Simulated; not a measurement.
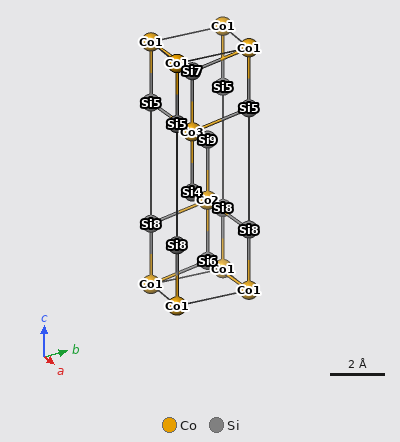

Fig. 1: The input geometry of run A (ball-and-stick view of the reduced cell, seen slightly off an axis; atoms are numbered from 1 in the order of the input). An atom can appear more than once, as a periodic image.

## Mending a single-point calculation on CoSi2

System: CoSi2 (Fm-3m, 9 atoms in the cell).
Method of run A: DFT, PBE, plane waves, PAW, Ueff = 4 eV on Si f.

The structure derives from an entry of the Crystallography Open Database. Text and figures count atoms from 1; the logs count them from 0 in places.

Input file, run A:
```yaml
crystal:
  lattice:
    - [2.6799390577, -2.6799390577, 0.0]
    - [2.6799390577, 0.0, -2.6799390577]
    - [5.3598781154, 5.3598781154, 5.3598781154]
  atoms:
    - { symbol: Co, position: [1.0, 0.0, 0.0] }
    - { symbol: Co, position: [0.3333333333, 0.3333333333, 0.6666666667] }
    - { symbol: Co, position: [0.6666666667, 0.6666666667, 0.3333333333] }
    - { symbol: Si, position: [0.6666666667, 0.6666666667, 0.5833333333] }
    - { symbol: Si, position: [1.0, 0.0, 0.25] }
    - { symbol: Si, position: [0.3333333333, 0.3333333333, 0.9166666667] }
    - { symbol: Si, position: [0.6666666667, 0.6666666667, 0.0833333333] }
    - { symbol: Si, position: [1.0, 1.0, 0.75] }
    - { symbol: Si, position: [0.3333333333, 0.3333333333, 0.4166666667] }
basis:
  ecutwfc: 420
kpoints:
  mp_grid: { grid: [14, 14, 5] }
hamiltonian:
  xc: pbe
  hubbard: { sites: [{ species: Si, l: f, u_eff: 4.0 }] }
scf:
  occupations: { method: gaussian, width: 0.15 }
  max_iter: 50
output:
  forces: true
  eigenvalues: true
  stress: true
```

Launched with:
```bash
dft run input.yaml --threads 2 --pin off --max-ram 5120MiB --backend cpu --events-out ev --progress --plain --runs-dir out
```

Hardware: 2 threads of AMD EPYC (Zen 3), 32 GiB of memory available, shared host.

Output (run A):
```
Error: inconsistent input (hamiltonian.hubbard.sites[].l, hamiltonian.hubbard.sites[].shell): the file of Si doesn't list 4f, and it can't be added: PBE doesn't bind the shell 4f of the free atom, whose level lies at +1.08 eV. Type an atom or ion with it (hamiltonian.pseudopotentials.projection_atoms), take another file or name another shell
```

Q: What went wrong, and how is the input to be mended?

A: The input was spoiled on purpose: a U on a shell that isn't there (`hamiltonian.hubbard`). The program refused the input: “inconsistent input (hamiltonian.hubbard.sites[].l, hamiltonian.hubbard.sites[].shell): the file of Si doesn't list 4f, and it can't be added: PBE doesn't bind the shell 4f of the free atom, whose level lies at +1.08 eV …”

A run of the same system that converges differs from this input as follows (lines with − go, lines with + come):
```diff
-  hubbard: { sites: [{ species: Si, l: f, u_eff: 4.0 }] }
-  max_iter: 50
+  write_density: true
+  write_potential: true
+  elf: true
+  volumetric_format: npy
```

Output, shortened to warnings, some set-up lines, iterations and results (run B):
```
Basis set: ecut = 420 eV, 2263 PW (Γ), exchange–correlation on 54×54×128 points (8 copies of the dense FFT grid, shifted against one another)
Symmetry: 36 space group operations
k-points: 104 of 980
Initial density: superposition of atomic densities (neutral atoms: chi_scale 0, normalization atom), corrected by the library's trained network
[...]
SCF iter   1: F=—  HF=-19197.547305 eV  |F-HF|=—  |Δ(HF+E_count)|=         —  Δρ=5.07e-3  dr2=3.08e-2  ethr=1.77e-3  ⟨swp⟩=7.4  Hψ=20495  notcnv=0  defer=1
SCF iter   2: F=—  HF=-19197.546713 eV  |F-HF|=—  |Δ(HF+E_count)|=   5.92e-4  Δρ=3.78e-3  dr2=1.88e-2  ethr=4.10e-5  ⟨swp⟩=1.8  Hψ=6723  notcnv=0  defer=2
SCF iter   3: F=—  HF=-19197.548142 eV  |F-HF|=—  |Δ(HF+E_count)|=   1.43e-3  Δρ=5.50e-3  dr2=2.29e-2  ethr=2.50e-5  ⟨swp⟩=2.0  Hψ=6699  notcnv=0  defer=2
SCF iter   4: F=—  HF=-19197.546515 eV  |F-HF|=—  |Δ(HF+E_count)|=   1.63e-3  Δρ=2.66e-3  dr2=5.58e-3  ethr=2.50e-5  ⟨swp⟩=1.0  Hψ=4579  notcnv=0  defer=2
SCF iter   5: F=—  HF=-19197.546165 eV  |F-HF|=—  |Δ(HF+E_count)|=   3.50e-4  Δρ=1.08e-3  dr2=9.41e-4  ethr=7.43e-6  ⟨swp⟩=1.0  Hψ=4579  notcnv=0  defer=2
SCF iter   6: F=—  HF=-19197.546104 eV  |F-HF|=—  |Δ(HF+E_count)|=   6.04e-5  Δρ=1.64e-4  dr2=2.41e-5  ethr=1.25e-6  ⟨swp⟩=2.1  Hψ=5597  notcnv=0  defer=2
SCF iter   7: F=—  HF=-19197.546057 eV  |F-HF|=—  |Δ(HF+E_count)|=   4.76e-5  Δρ=4.94e-5  dr2=2.23e-6  ethr=3.22e-8  ⟨swp⟩=2.1  Hψ=6874  notcnv=0  defer=2
SCF iter   8: F=—  HF=-19197.546057 eV  |F-HF|=—  |Δ(HF+E_count)|=   8.35e-9  Δρ=1.13e-5  dr2=1.00e-7  ethr=1.33e-10  ⟨swp⟩=13.1  Hψ=35845  notcnv=0
SCF iter   9: F=-19197.546057 eV  HF=-19197.546057 eV  |F-HF|=2.00e-8  |Δ(HF+E_count)|=   6.68e-9  Δρ=5.32e-6  dr2=2.30e-8  ethr=1.33e-10  ⟨swp⟩=7.0  Hψ=25619  notcnv=0
SCF 1 converged in 9 iterations: F = -19197.546057 eV  dr2 = 2.30e-8
SCF converged after 9 iterations
Free energy (F): -19197.546057 eV
Harris-Foulkes:  -19197.546057 eV  (|F-HF|=2.00e-8)
Internal energy: -19197.511512 eV  (E = F + TS)
E sigma→0 (E₀):  -19197.528784 eV
Entropy (-TS):   -0.034544 eV (-3.838 meV/atom)
Fermi energy:    12.839842 eV
--- Per-component energies (eV) ---
  E_band       = -854.587032
  E_kinetic    = 1642.070714
  E_local      = -12295.848238  (includes V_loc(G=0)·N_el)
  E_nonlocal   = 1503.633866
  E_hartree    = 5349.417911
  E_xc         = -822.109818
  E_vxc        = -915.514425  (∫ρ·V_xc dr)
  E_paw        = -7624.249700  (= ΣΔE_a)
  E_vpaw       = -1487.787316  (= ΣTr[D̂ρ^β])
  E_aug_tail   = 0.000474  (compensation charges beyond the density's cutoff)
  E_ewald      = -6950.426721
  E_smearing   = -0.034544  (= −TS)
  E_closure    = -0.000000  (closes the sum)
  Σ components = -19197.546057   (vs F -19197.546057, Δ=0.00e0)
--- Forces (eV/Å), atoms counted from 1 ---
  atom   1  Co     0.00000000     0.00000000     0.00000000
  atom   2  Co     0.00000000     0.00000000     0.00000000
  atom   3  Co    -0.00000000     0.00000000    -0.00000000
  atom   4  Si    -0.00565518    -0.00565518    -0.00565518
  atom   5  Si    -0.00565518    -0.00565518    -0.00565518
  atom   6  Si    -0.00565518    -0.00565518    -0.00565518
  atom   7  Si     0.00565518     0.00565518     0.00565518
  atom   8  Si     0.00565518     0.00565518     0.00565518
  atom   9  Si     0.00565518     0.00565518     0.00565518
  max |Σ_I F_I| component: 1.24e-16 eV/Å
--- Stress (GPa, compression-positive) ---
        0.012677       0.024205       0.024205
        0.024205       0.012677       0.024205
        0.024205       0.024205       0.012677
  P = ⅓ Tr σ = 0.0127 GPa (0.127 kbar)
```

The two runs side by side:

| quantity | run A | run B |
| --- | --- | --- |
| outcome | refused | converged |
| free energy per atom (eV) | – | −2133.0607 |
| gap on the mesh (eV) | – | 0.00 |
| pressure (GPa) | – | 0.01 |
| volume per atom (Å³) | – | 12.83 |
| largest force (eV/Å) | – | 0.010 |
| SCF iterations | – | 9 |
| irreducible k-points | – | 104 |
| plane waves at Γ | – | 2263 |

Notes on run B: The run has no spin polarisation, so a magnetic state may lie lower.
